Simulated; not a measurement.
# MnGa15As16 (cell with a defect): what the fields show

```
CELL_PARAMETERS angstrom
-5.74538 5.74538 -5.74538
5.74538 -5.74538 -5.74538
-5.74538 -5.74538 5.74538
ATOMIC_POSITIONS crystal
Mn 0.99979 0.24931 0.74999
Ga 0.75272 0.25055 0.00074
Ga 0.50092 0.24980 0.25039
Ga 0.25242 0.99902 0.74993
Ga 0.25032 0.24909 0.50101
Ga 0.00163 0.00140 0.00076
Ga 0.74855 0.99771 0.24747
Ga 0.50094 0.74999 0.74989
Ga 0.50204 0.99975 0.49927
Ga 0.24847 0.74813 0.99868
Ga 0.00070 0.74954 0.24965
Ga 0.75000 0.50174 0.74992
Ga 0.75079 0.75070 0.49955
Ga 0.49884 0.49763 0.99856
Ga 0.25154 0.50045 0.25282
Ga 0.99991 0.49959 0.50143
As 0.99793 0.49645 0.74998
As 0.75048 0.49971 0.99963
As 0.50032 0.49940 0.24993
As 0.24678 0.24697 0.74983
As 0.25051 0.49980 0.50204
As 0.00349 0.25231 0.00005
As 0.75065 0.24949 0.25010
As 0.50280 0.00025 0.75000
As 0.50083 0.24996 0.50036
As 0.25100 0.99996 0.00000
As 0.00021 0.99948 0.25008
As 0.75111 0.75199 0.75016
As 0.75348 0.00229 0.50007
As 0.49844 0.74770 0.99788
As 0.25056 0.74933 0.24992
As 0.00085 0.74993 0.49993
```

Spin-polarised.

Theory: DFT PBE, scalar-relativistic, plane waves, PAW.

The density is the valence pseudo-density of a PAW calculation; it isn't the true density close to the nuclei.

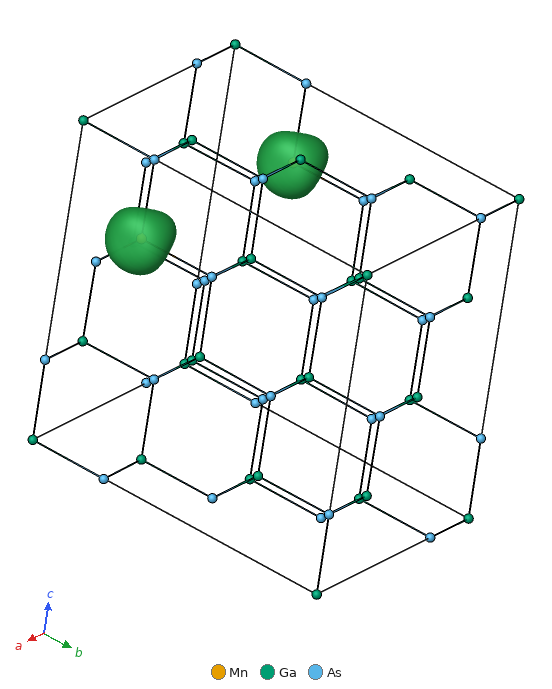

Figure 1. Isosurface of the magnetisation density (up minus down) at +0.1 e/Å³ (green), seen slightly off an axis. Sticks mark near contacts.

> Where is the spin, and how is it ordered?

The spin density sits on Mn: +3.6 μB in one cell of 32 atoms: a single local moment. The cell of the calculation (32 atoms) carries 4.0 μB of net spin moment.

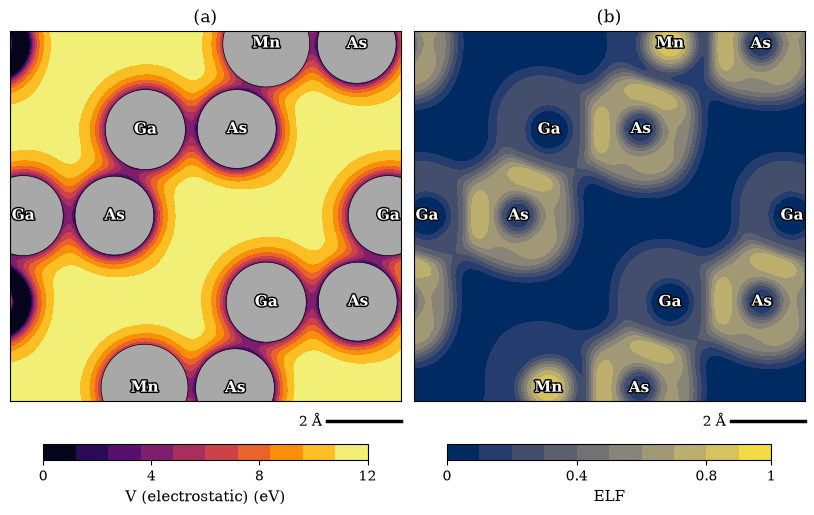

Figure 2. (a) electrostatic potential energy of an electron; (b) ELF on the (011̄) plane of the calculation cell. Grey discs cover the atomic cores in the potential map.

> What does the map show?

Atoms in the plane: Mn, Ga and As. Mn–As (2.47 Å): the ELF peaks at about 0.75 between the atoms. Ga–As (2.49 Å): the ELF peaks at about 0.75 between the atoms. The features right at Mn and Ga lie inside the PAW spheres, where the map follows smoothed inner orbitals and isn't to be read closely. Outside the cores the potential energy rises away from the atoms and is highest about 2.3 Å from the nearest atoms; its zero is arbitrary.

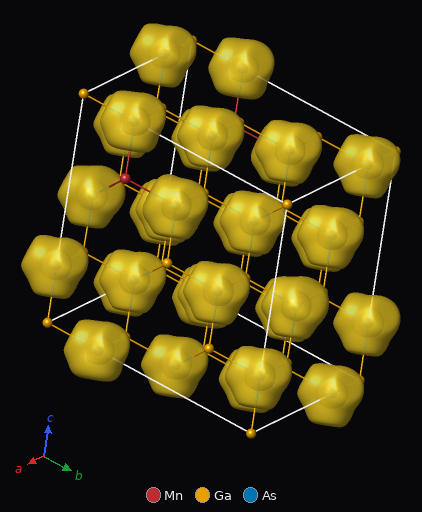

Figure 3. Isosurface of the ELF at 0.55 (yellow), seen at an oblique angle. Core shells and regions of very low density are left out. Sticks mark near contacts.

> What do the ELF domains correspond to?

The surface consists of 16 regions on As in which the atom's valence shell and bonds are merged, counted in one cell of 32 atoms. Any copies at cell faces, edges or corners count once. Along the contacts the grid gives the following. Ga–As (2.48 Å): the ELF peaks at about 0.80 between the atoms.

> Metal or insulator at this level of theory?

It has no gap at the Fermi level at this level of theory.

The PBE relaxation behind this (32 atoms in its input) took 4.1 min of wall time on 8 threads of Arm Neoverse V2, with a peak memory of 7.1 GiB. Command: `dft run input.yaml --threads 8 --pin off --max-ram 22528MiB --backend cpu --events-out ev --progress --plain --runs-dir out`. The host was shared with other jobs. The program was a development build.
